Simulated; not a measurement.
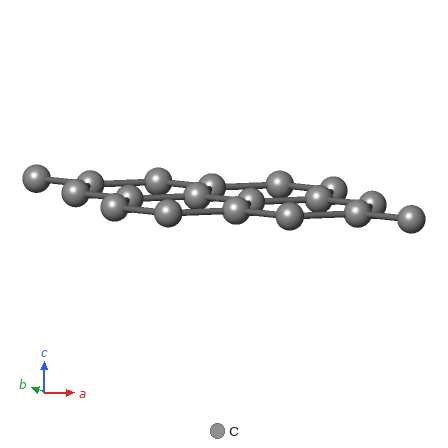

System: C, space group P6/mmm (No. 191). The picture shows the slab (repeated in the plane, vacuum cut away).

The given structure:
```xyz
2
Lattice="2.4562 0.0000 0.0000 -1.2281 2.1271 0.0000 0.0000 0.0000 8.5238" Properties=species:S:1:pos:R:3 pbc="T T T"
C     1.2281    0.7090    0.0000
C     0.0000    1.4181    0.0000
```

Calculation: all-electron LAPW DFT, no spin polarisation; energies at scaled volumes of the given cell, shape and fractions fixed, counted from the fit's minimum, third-order Birch-Murnaghan fit. Level: PBEsol.

```json
{"setting": "k mesh", "value": "12×12×3"}
{"setting": "occupations", "value": "Fermi–Dirac"}
{"setting": "smearing width", "value": "0.05 eV"}
{"setting": "potentials", "value": "all electron LAPW, scalar relativistic"}
{"setting": "program settings", "value": "basis error eV/atom 0.001"}
```

Describe the result: the energy against volume. The volume takes the values 20.93, 21.38, 21.82, 22.27, 22.71, 23.16, 23.60 Å³/atom.

A third-order Birch–Murnaghan fit gives V0 = 22.34 Å³/atom, B0 = 110 GPa and B′ = 3.5. The energy is 33.65 meV/atom at volume 20.93 Å³/atom and 22.63 meV/atom at 23.60 Å³/atom; the lowest computed point is at volume 22.27 Å³/atom (0.08 meV/atom), in a single well.

| volume (Å³/atom) | energy (meV/atom) |
| --- | --- |
| 20.93 | 33.65 |
| 21.38 | 15.24 |
| 21.82 | 4.26 |
| 22.27 | 0.08 |
| 22.71 | 2.10 |
| 23.16 | 9.78 |
| 23.60 | 22.63 |

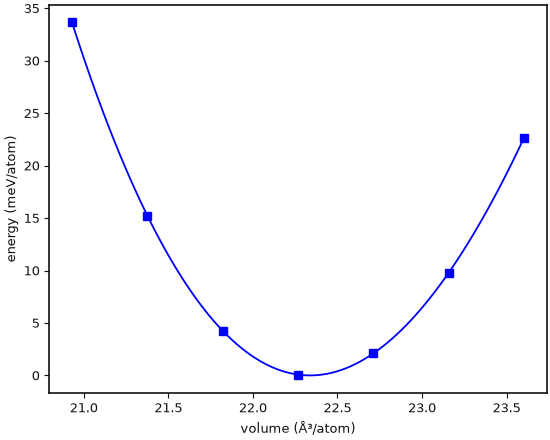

Caveats: the atomic fractions, and in a volume scan the shape, are frozen while scaling, which makes layered, chain and framework solids too stiff.

Timing: the PBEsol equation of state behind this (2 atoms in its input) needed 37 s (wall time) on one thread of AMD EPYC 7R43 (Zen 3). The host was shared, so the time is rough. The program was a development build.
